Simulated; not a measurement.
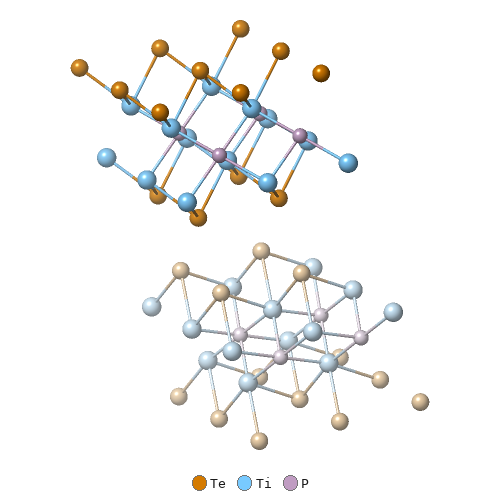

The system is a bilayer of two Ti₂Te₂P sheets, the upper one turned by 180 degrees about the normal (10 atoms in the cell); the picture shows the structure at the first grid point; the lower layer is drawn fainter. The upper layer of a bilayer is slid over the lower one; relaxed at each slide: nothing; the origin of the map has Te6 above Te5; the distance between the facing planes is held at 3.73 Å. Places are given modulo a cell vector. The map is drawn in real space over the plane of the slide. The scan uses a 6 × 6 grid; 7 points were computed and 29 follow by symmetry. All energies are given in mJ/m² relative to the lowest grid point. At a held distance the lowest stacking need not be the one that binds best once the distance relaxes. Level of theory: DFT PBE+D3(BJ), scalar-relativistic, plane waves, PAW. Settings: cutoff 420 eV, k-mesh 9×9×1, gaussian smearing 0.1 eV, no spin polarisation.

Its coordinates:

```xyz
10
Lattice="3.5856 0.0000 0.0000 -1.7928 3.1052 0.0000 0.0000 0.0000 30.0957" Properties=species:S:1:pos:R:3 pbc="T T T"
Te    0.0000    0.0000    4.5000
Ti    0.0000    2.0701    6.3377
P     1.7928    1.0351    7.6489
Ti    0.0000    0.0000    8.9602
Te    0.0000    2.0701   10.7978
Te    0.0000    2.0701   14.5278
Ti    0.0000    0.0000   16.3655
P    -1.7928    1.0351   17.6767
Ti    0.0000    2.0701   18.9880
Te    0.0000    0.0000   20.8257
```

Range: slide of the upper layer along the first cell vector from 0.000 to 0.833; slide of the upper layer along the second cell vector from 0.000 to 0.833.

> What landscape does the calculation give?

The lowest grid point is at (2/6, 4/6) of the cell vectors; the map holds 2 wells of about this depth. The highest grid point, (0/6, 0/6) of the cell vectors, lies 110 mJ/m² above the lowest. On the interpolated surface the easiest way out of the lowest well to a well of about the same depth near (4/6, 2/6) of the cell vectors passes a barrier of about 11 mJ/m². Facing atoms of the upper layer at the lowest point: Te above P of a deeper plane, the Ti behind them above Te; at the highest: Te above Te, the Ti behind them above Ti.

```tsv
second ↓, first →	0/6	1/6	2/6	3/6	4/6	5/6
5/6	84	47	11	11	47	84
4/6	35	11	0	11	35	47
3/6	11	11	11	11	11	11
2/6	35	47	35	11	0	11
1/6	84	84	47	11	11	47
0/6	110	84	35	11	35	84
```

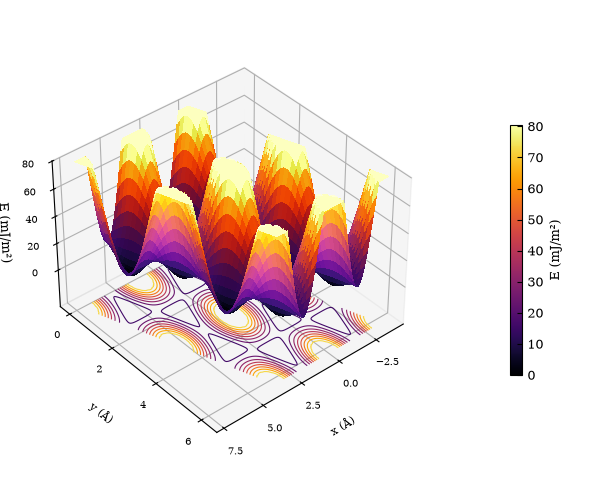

The picture shows a relief with its contours projected below, the highest walls cut off. Between grid points the surface is interpolated.

Time for the 7 points that were run: 6.4 min on 1 thread of Intel(R) Xeon(R) Platinum 8259CL CPU @ 2.50GHz (Skylake/Cascade Lake), on a shared host.
